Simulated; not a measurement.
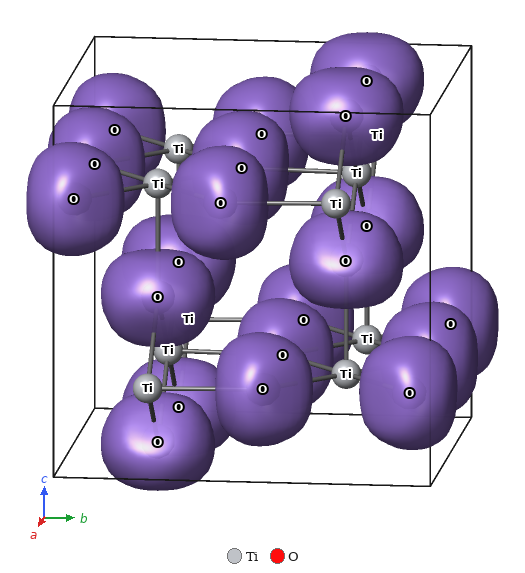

The picture shows: TiO₂. Isosurface of the ELF at 0.6 (purple), seen at an oblique angle. Only the valence region is drawn (cores and ρ < 0.01 e/Å³ removed). Sticks mark near contacts.

Space group Imma; a structure from a database of computed crystals, not necessarily the ambient phase; computed without spin polarisation.

Method: DFT PBEsol, plane waves, PAW.

```xyz
24
Lattice="5.9463 0.0000 0.0000 0.0000 6.5747 0.0000 0.0000 0.0000 6.5748" Properties=species:S:1:pos:R:3 pbc="T T T"
Ti    2.9732    1.6437    1.6750
Ti    0.0000    4.9311    4.9624
Ti    0.0000    1.6437    1.6124
Ti    2.9732    4.9311    4.8998
Ti    1.4866    1.6437    4.9311
Ti    4.4597    4.9311    1.6437
Ti    1.4866    4.9311    1.6437
Ti    4.4597    1.6437    4.9311
O     1.4857    1.6437    0.3611
O     4.4588    4.9311    3.6485
O     0.0000    6.2138    1.6462
O     2.9732    2.9264    4.9336
O     4.4606    1.6437    0.3611
O     1.4875    4.9311    3.6485
O     0.0000    3.6483    1.6462
O     2.9732    0.3610    4.9336
O     0.0000    2.9264    4.9286
O     2.9732    6.2138    1.6412
O     0.0000    0.3610    4.9286
O     2.9732    3.6483    1.6412
O     4.4588    1.6437    2.9263
O     1.4857    4.9311    6.2137
O     1.4875    1.6437    2.9263
O     4.4606    4.9311    6.2137
```

Q: Identify the bonds, lone pairs and shells in this picture.

A: At this value the surface marks out 16 regions wrapped around O (the valence shell of each), counted in one cell of 24 atoms. Regions shared between cells count once.

Values along the shortest contacts:
Ti–O (1.94 Å): the ELF peaks at about 0.80 in the valence shell of O, 0.6 Å from its nucleus, and is about 0.20 at the midpoint; no localised pair shows between them. Ti–O (1.98 Å): the ELF peaks at about 0.85 in the valence shell of O, 0.6 Å from its nucleus, and is about 0.20 at the midpoint: no shared electron pair shows on this line.

The run behind this (12 atoms in its input) needed 11 s on one thread of Arm Neoverse V1. The host was shared, so the time is rough. The program was a development build.
